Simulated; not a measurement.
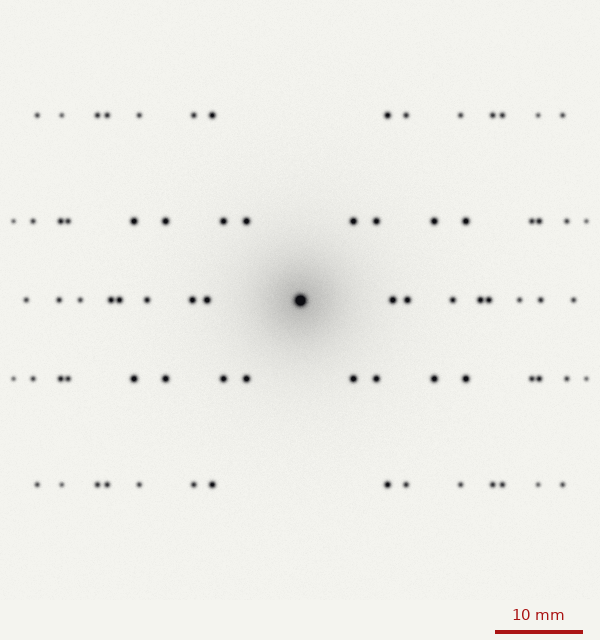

Simulated X-ray rotation photograph: Mo Kα radiation (λ = 0.7107 Å), cylindrical film of radius 30.0 mm unrolled, rotation axis vertical and normal to the beam, kinematic intensities without Lorentz or polarisation factors, the film spanning ±63° about the beam; spots down to d = 0.67 Å.

Q: Measure the layer lines and find the identity period along the axis.

A: The first layer line lies 9.1 mm from the equator, so tan ν = 0.302, sin ν = 0.289 and the period is λ/sin ν = 2.46 Å. Further lines follow at 21.3 mm.

The crystal is Ni, space group Fm-3m (No. 225), a = 3.48 Å. Structure: the geometry relaxed with DFT r2SCAN, scalar-relativistic, plane waves, PAW.

Q: About which axis was it rotated?

A: About [110] (or an equivalent direction), whose length in the conventional cell is 4.918 Å; the F centring shortens the period to 1/2 of it.

Time and hardware: the r2SCAN cell relaxation behind this took 77 s of wall time on one thread (processor not recorded). The program was a development build.
